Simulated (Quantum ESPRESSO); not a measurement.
# Cu: 7 runs along one coordinate

System: Cu (P6₃/mmc, 2 atoms in the cell).
Method: Kohn-Sham DFT of a periodic cell, PBE, SSSP 1.3 efficiency PBE, no spin polarisation (Quantum ESPRESSO 7.5).

The 7 runs differ only in the geometry, by an even scaling of the cell at fixed fractional positions. The structure derives from a Materials Project entry.

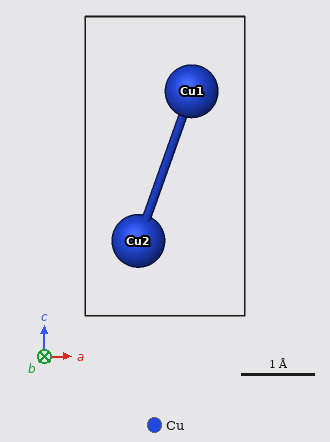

Figure 1. The structure of run 4 (ball-and-stick view of the cell of the calculation, along the b axis; atoms are numbered from 1 in the order of the input).

**Input of run 4**
```
&CONTROL
  calculation = 'scf'
  prefix = 'pwscf'
  outdir = './tmp'
  pseudo_dir = './pseudo'
  tprnfor = .true.
  tstress = .true.
  disk_io = 'nowf'
/
&SYSTEM
  ibrav = 0
  nat = 2
  ntyp = 1
  ecutwfc = 55
  ecutrho = 440
  nbnd = 18
  occupations = 'smearing'
  smearing = 'fd'
  degauss = 0.00367493
/
&ELECTRONS
  conv_thr = 4d-10
  electron_maxstep = 120
  mixing_beta = 0.5
/
ATOMIC_SPECIES
Cu    63.5460 Cu.paw.z_11.ld1.psl.v1.0.0-low.upf
CELL_PARAMETERS angstrom
   2.5340966698    0.0000000000    0.0000000000
  -1.2670483349    2.1945920917    0.0000000000
   0.0000000000    0.0000000000    4.1125710000
ATOMIC_POSITIONS crystal
Cu     0.6666666667    0.3333333333    0.7500000000
Cu     0.3333333333    0.6666666667    0.2500000000
K_POINTS automatic
12 12 7 0 0 0
```

Command:
```bash
OMP_NUM_THREADS=1 pw.x -in pw.in > pw.out
```

Lattice vectors (Å) and fractional positions of run 4:
```
   2.534097    0.000000    0.000000
  -1.267048    2.194592    0.000000
   0.000000    0.000000    4.112571
Cu  0.666667  0.333333  0.750000
Cu  0.333333  0.666667  0.250000
```

Run 6 differs from it as follows:
```diff
-   2.5340966698    0.0000000000    0.0000000000
-  -1.2670483349    2.1945920917    0.0000000000
-   0.0000000000    0.0000000000    4.1125710000
+   2.5674438712    0.0000000000    0.0000000000
+  -1.2837219356    2.2234716153    0.0000000000
+   0.0000000000    0.0000000000    4.1666899825
```

**Results, with one run withheld**

```tsv
run	volume per atom (Å³)	free energy per atom, from the lowest run given (meV)	pressure (GPa)
1	10.749	69.20	19.49
2	10.978	43.98	14.81
3	11.207	25.05	10.62
4	11.436	11.77	6.91
5	11.664	3.53	3.60
6	11.893	?	?
7	12.122	0.00	−1.99
```

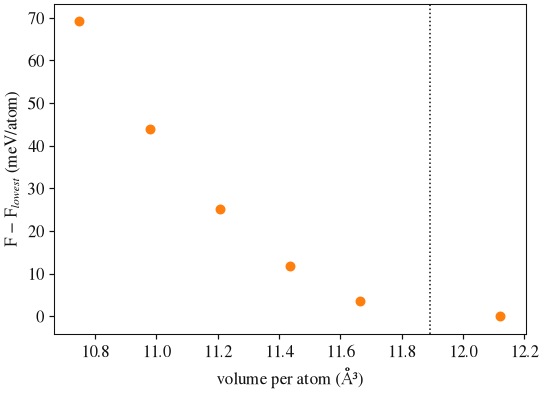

Figure 2. Free energy per atom of the runs given; the dotted line marks run 6.

Estimate the energy of run 6 from the others.

A cubic polynomial in V^(−2/3) (the Birch–Murnaghan form), fitted to the 6 runs given, misses them by at most 0.01 meV per atom. With x = V^(−2/3) − 0.19807 Å⁻², it reads F = 16.46 + 4780.6 x + 3.3979e+05 x² + 7.0301e+05 x³ (meV per atom). At run 6 it gives −0.25 meV per atom, and the run itself gives −0.23. The slope of the fit gives a pressure −dF/dV of 1.18 GPa there, and the run prints 0.63 GPa. The two needn't agree exactly: the fit is approximate, and the printed stress carries an error of its own. The fit has its minimum at 11.992 Å³ per atom, where V d²F/dV² gives 140 GPa. Cell shape and fractional positions are held, so this is the stiffness under even scaling; the relaxed bulk modulus wasn't computed.

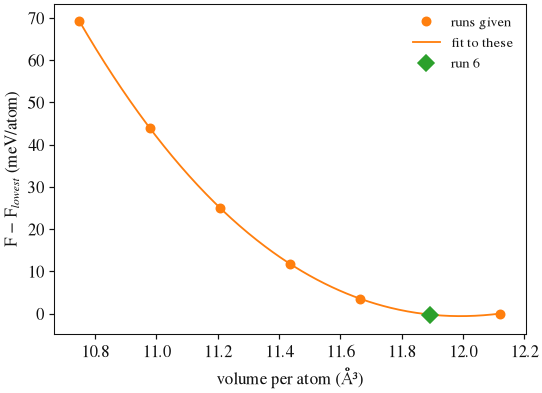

Figure 3. The fit and the withheld run.

**Some lines of the output (run 6)**
```
[...]
     unit-cell volume          =     160.5167 (a.u.)^3
     number of k points=    76  Fermi-Dirac smearing, width (Ry)=  0.0037
     total energy              =    -426.13437027 Ry
     total energy              =    -426.16598412 Ry
     total energy              =    -426.19103544 Ry
     total energy              =    -426.19117994 Ry
     total energy              =    -426.19119300 Ry
     total energy              =    -426.19119433 Ry
     total energy              =    -426.19119441 Ry
     the Fermi energy is    12.5040 ev
!    total energy              =    -426.19119442 Ry
     The total energy is F=E-TS. E is the sum of the following terms:
     Computing stress (Cartesian axis) and pressure
          total   stress  (Ry/bohr**3)                   (kbar)     P=        6.29
```

Run times: 7 timed runs behind this (PBE single point; inputs of 2 atoms) needed 27 to 30 s of wall time each (median 29 s), on one thread of Arm Neoverse V1. The hosts were shared with other jobs, which can slow a run.
